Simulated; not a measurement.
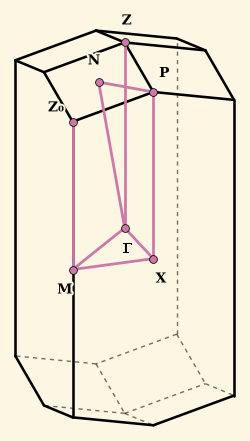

The figure shows the first Brillouin zone with its special points and a band path. Crystal: Bi, the input geometry of an electronic-structure calculation (not necessarily at equilibrium). Symmetry computed with spglib at a tolerance of 0.002 Å; standard conventional cell.

Labels and path follow the convention of Hinuma et al. (2017), as computed by seekpath.

Q: What lattice type do the shape and the labels point to?

A: A body-centred tetragonal lattice (tI; extended symbol tI1). The zone is an elongated dodecahedron in its combinatorial type: 12 faces (8 with 4 edges, 4 with 6 edges), 28 edges, 18 vertices.

Q: Write the standard path through the labelled points.

A: Γ–X–M–Γ–Z | Z₀–M | X–P–N–Γ

The PBEsol single point behind this took 6.9 s of wall time on one thread (processor not recorded). The program was a development build.
